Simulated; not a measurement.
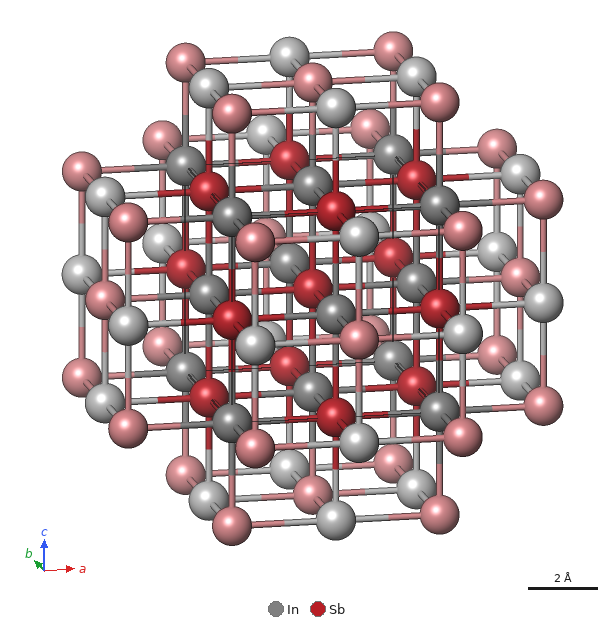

This ball-and-stick model is shown slightly off an axis. The frame is the conventional unit cell; atoms at its boundary are shown with their periodic copies. The bonded neighbours beyond the faces are included, in fainter colours.

Notes on the structure:

- The formula is InSb.
- The symmetry is that of Fm-3m (No. 225), on a face-centred cubic lattice.
- It belongs to the family called rock salt (NaCl type).
- In the cell are 4 In, 4 Sb, which makes 4 formula units.
- Each In atom has six Sb in an octahedral arrangement at about 3.1 Å around it. Sb bonds to six In in an octahedral arrangement at about 3.1 Å.
- The bonds build a three-dimensional framework.

It goes back to a structure listed in the Materials Project. The cell was then strained or its atoms displaced on purpose. The program was used for an electronic-structure calculation on it.

The PBE single point behind this (2 atoms in its input) took 7.4 s on one thread (processor not recorded). Command: `dft run input.yaml --threads 1 --pin off --max-ram 1331MiB --backend cpu --events-out ev --progress --plain --runs-dir out`. The program was a development build.
